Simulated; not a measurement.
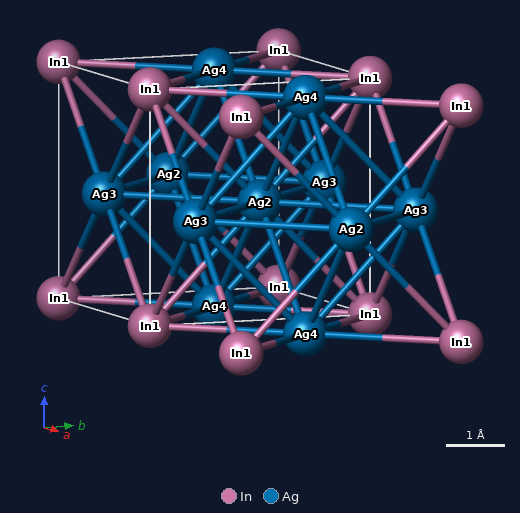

Fig. 1: The input geometry of the first run (ball-and-stick view of the cell of the calculation, repeated 2 × 1 × 1, seen slightly off an axis; atoms are numbered from 1 in the order of the input). Near neighbours in the crystal (not all of them lie inside the picture): In has 12 Ag at 2.93 Å; Ag has 8 Ag at 2.93 Å and 4 In at 2.93 Å.

## What a change does: single-point calculation on InAg$_{3}$

System: InAg$_{3}$ (4 atoms in the cell).
Method of the first run: DFT PBE, scalar-relativistic, plane waves, PAW, no spin polarisation.

The structure derives from an entry of the Crystallography Open Database. Text and figures count atoms from 1; the logs count them from 0 in places.

### The input, the first run
```yaml
crystal:
  lattice:
    - [4.144, 0.0, 0.0]
    - [0.0, 4.144, 0.0]
    - [0.0, 0.0, 4.144]
  atoms:
    - { symbol: In, position: [0.0, 0.0, 0.0] }
    - { symbol: Ag, position: [0.0, 0.5, 0.5] }
    - { symbol: Ag, position: [0.5, 0.0, 0.5] }
    - { symbol: Ag, position: [0.5, 0.5, 0.0] }
basis:
  ecutwfc: 420
kpoints:
  mp_grid: { grid: [4, 4, 4] }
hamiltonian:
  xc: pbe
scf:
  occupations: { method: gaussian, width: 0.1 }
output:
  forces: true
  stress: true
  eigenvalues: true
```

Launched with:
```bash
dft run input.yaml --threads 1 --pin off --max-ram 2560MiB --backend cpu --events-out ev --progress --plain --runs-dir out
```

Hardware: 1 thread of an x86-64 CPU, shared host.

### Output, shortened to warnings, some set-up lines, iterations and results (the first run)
```
Basis set: ecut = 420 eV, 1357 PW (Γ), exchange–correlation on 60×60×60 points (8 copies of the dense FFT grid, shifted against one another)
Symmetry: 48 space group operations
k-points: 10 of 64
Initial density: superposition of atomic densities (neutral atoms: chi_scale 0, normalization atom), corrected by the library's trained network
[...]
SCF iter   1: F=—  HF=-28369.571440 eV  |F-HF|=—  |Δ(HF+E_count)|=         —  Δρ=2.13e-3  dr2=3.46e-3  ethr=1.77e-3  ⟨swp⟩=6.2  Hψ=1448  notcnv=0  defer=6
SCF iter   2: F=—  HF=-28369.572096 eV  |F-HF|=—  |Δ(HF+E_count)|=   6.56e-4  Δρ=1.15e-3  dr2=1.41e-3  ethr=4.95e-6  ⟨swp⟩=2.0  Hψ=653  notcnv=0  defer=8
SCF iter   3: F=—  HF=-28369.571922 eV  |F-HF|=—  |Δ(HF+E_count)|=   1.74e-4  Δρ=4.78e-4  dr2=3.77e-4  ethr=2.01e-6  ⟨swp⟩=1.6  Hψ=437  notcnv=0  defer=8
SCF iter   4: F=—  HF=-28369.571819 eV  |F-HF|=—  |Δ(HF+E_count)|=   1.03e-4  Δρ=1.43e-4  dr2=2.75e-5  ethr=5.38e-7  ⟨swp⟩=2.0  Hψ=571  notcnv=0  defer=8
SCF iter   5: F=—  HF=-28369.571859 eV  |F-HF|=—  |Δ(HF+E_count)|=   4.05e-5  Δρ=3.80e-5  dr2=6.60e-7  ethr=3.93e-8  ⟨swp⟩=2.0  Hψ=573  notcnv=0  defer=8
SCF iter   6: F=-28369.571859 eV  HF=-28369.571859 eV  |F-HF|=1.06e-10  |Δ(HF+E_count)|=   1.01e-8  Δρ=7.21e-6  dr2=3.87e-8  ethr=1.43e-10  ⟨swp⟩=8.3  Hψ=1814  notcnv=0
SCF 1 converged in 6 iterations: F = -28369.571859 eV  dr2 = 3.87e-8
SCF converged after 6 iterations
Free energy (F): -28369.571859 eV
Harris-Foulkes:  -28369.571859 eV  (|F-HF|=1.06e-10)
Internal energy: -28369.551264 eV  (E = F + TS)
E sigma→0 (E₀):  -28369.561561 eV
Entropy (-TS):   -0.020596 eV (-5.149 meV/atom)
Fermi energy:    16.902799 eV
--- Per-component energies (eV) ---
  E_band       = -703.682519
  E_kinetic    = 1827.311687
  E_local      = -7820.051771  (includes V_loc(G=0)·N_el)
  E_nonlocal   = 605.796639
  E_hartree    = 3513.196405
  E_xc         = -771.942068
  E_vxc        = -806.883805  (∫ρ·V_xc dr)
  E_paw        = -15860.010465  (= ΣΔE_a)
  E_vpaw       = -1536.258394  (= ΣTr[D̂ρ^β])
  E_aug_tail   = 0.001006  (compensation charges beyond the density's cutoff)
  E_ewald      = -9863.852695
  E_smearing   = -0.020596  (= −TS)
  E_closure    = 0.000000  (closes the sum)
  Σ components = -28369.571859   (vs F -28369.571859, Δ=0.00e0)
--- Forces (eV/Å), atoms counted from 1 ---
  atom   1  In    -0.00000000     0.00000000     0.00000000
  atom   2  Ag     0.00000000     0.00000000    -0.00000000
  atom   3  Ag     0.00000000    -0.00000000     0.00000000
  atom   4  Ag     0.00000000    -0.00000000     0.00000000
  max |Σ_I F_I| component: 2.67e-28 eV/Å
--- Stress (GPa, compression-positive) ---
        6.745566       0.000000       0.000000
        0.000000       6.745566       0.000000
        0.000000       0.000000       6.745566
  P = ⅓ Tr σ = 6.7456 GPa (67.456 kbar)
```

For the second run the input was changed thus:
```diff
-  mp_grid: { grid: [4, 4, 4] }
+  mp_grid: { grid: [10, 10, 10] }
+  populations: true
```

What does this change do to the results?

The free energy of the second run is 2.5 meV per atom lower, which measures how much it depends on this numerical setting. The pressure goes from 6.75 to 6.16 GPa. The number of SCF iterations is the same. The irreducible k-points go from 10 to 56.

### Output, shortened to warnings, some set-up lines, iterations and results (the second run)
```
Basis set: ecut = 420 eV, 1357 PW (Γ), exchange–correlation on 60×60×60 points (8 copies of the dense FFT grid, shifted against one another)
Symmetry: 48 space group operations
k-points: 56 of 1000
Initial density: superposition of atomic densities (neutral atoms: chi_scale 0, normalization atom), corrected by the library's trained network
[...]
SCF iter   1: F=—  HF=-28369.580986 eV  |F-HF|=—  |Δ(HF+E_count)|=         —  Δρ=1.54e-3  dr2=1.71e-3  ethr=1.77e-3  ⟨swp⟩=6.1  Hψ=8095  notcnv=0  defer=29
SCF iter   2: F=—  HF=-28369.581909 eV  |F-HF|=—  |Δ(HF+E_count)|=   9.23e-4  Δρ=8.32e-4  dr2=5.32e-4  ethr=2.44e-6  ⟨swp⟩=2.6  Hψ=4401  notcnv=0  defer=31
SCF iter   3: F=—  HF=-28369.581906 eV  |F-HF|=—  |Δ(HF+E_count)|=   2.70e-6  Δρ=2.66e-4  dr2=9.17e-5  ethr=7.60e-7  ⟨swp⟩=1.9  Hψ=2522  notcnv=0  defer=31
SCF iter   4: F=—  HF=-28369.581920 eV  |F-HF|=—  |Δ(HF+E_count)|=   1.35e-5  Δρ=8.43e-5  dr2=4.28e-6  ethr=1.31e-7  ⟨swp⟩=2.0  Hψ=3156  notcnv=0  defer=31
SCF iter   5: F=—  HF=-28369.581920 eV  |F-HF|=—  |Δ(HF+E_count)|=   2.51e-7  Δρ=2.12e-5  dr2=2.99e-7  ethr=6.12e-9  ⟨swp⟩=2.0  Hψ=3378  notcnv=0  defer=31
SCF iter   6: F=-28369.581920 eV  HF=-28369.581920 eV  |F-HF|=5.53e-9  |Δ(HF+E_count)|=   5.93e-9  Δρ=6.01e-6  dr2=2.81e-8  ethr=1.43e-10  ⟨swp⟩=8.3  Hψ=9736  notcnv=0
SCF 1 converged in 6 iterations: F = -28369.581920 eV  dr2 = 2.81e-8
SCF converged after 6 iterations
Free energy (F): -28369.581920 eV
Harris-Foulkes:  -28369.581920 eV  (|F-HF|=5.53e-9)
Internal energy: -28369.577099 eV  (E = F + TS)
E sigma→0 (E₀):  -28369.579510 eV
Entropy (-TS):   -0.004821 eV (-1.205 meV/atom)
Fermi energy:    16.842480 eV
--- Per-component energies (eV) ---
  E_band       = -704.367899
  E_kinetic    = 1826.925759
  E_local      = -7818.989535  (includes V_loc(G=0)·N_el)
  E_nonlocal   = 605.643737
  E_hartree    = 3512.470936
  E_xc         = -771.815618
  E_vxc        = -806.738627  (∫ρ·V_xc dr)
  E_paw        = -15859.960690  (= ΣΔE_a)
  E_vpaw       = -1536.146169  (= ΣTr[D̂ρ^β])
  E_aug_tail   = 0.001006  (compensation charges beyond the density's cutoff)
  E_ewald      = -9863.852695
  E_smearing   = -0.004821  (= −TS)
  E_closure    = 0.000000  (closes the sum)
  Σ components = -28369.581920   (vs F -28369.581920, Δ=0.00e0)
--- Forces (eV/Å), atoms counted from 1 ---
  atom   1  In    -0.00000000     0.00000000     0.00000000
  atom   2  Ag     0.00000000    -0.00000000    -0.00000000
  atom   3  Ag     0.00000000    -0.00000000    -0.00000000
  atom   4  Ag     0.00000000     0.00000000    -0.00000000
  max |Σ_I F_I| component: 2.31e-28 eV/Å
--- Stress (GPa, compression-positive) ---
        6.163709      -0.000000       0.000000
        0.000000       6.163709       0.000000
        0.000000       0.000000       6.163709
  P = ⅓ Tr σ = 6.1637 GPa (61.637 kbar)
--- Löwdin populations: 4 sites ---
  site symbol       q [e]
     0     In     14.0240
     1     Ag     18.5369
     2     Ag     18.5369
     3     Ag     18.5369
  spilling = 0.005220 (of n_electrons = 70.000000)
```

### The two runs side by side

| quantity | the first run | the second run |
| --- | --- | --- |
| outcome | converged | converged |
| free energy per atom (eV) | −7092.3930 | −7092.3955 |
| energy per atom, smearing taken to zero (eV) | −7092.3904 | −7092.3949 |
| gap on the mesh (eV) | 0.00 | 0.00 |
| pressure (GPa) | 6.75 | 6.16 |
| largest force (eV/Å) | 0.000 | 0.000 |
| SCF iterations | 6 | 6 |
| irreducible k-points | 10 | 56 |
| plane waves at Γ | 1357 | 1357 |
| wall time (shared host) | 2.7 s | 12 s |

For the first run: The cell is under a pressure of 6.7 GPa at this level, so it is not at its equilibrium volume. For the second run: The cell is under a pressure of 6.2 GPa at this level, so it is not at its equilibrium volume.
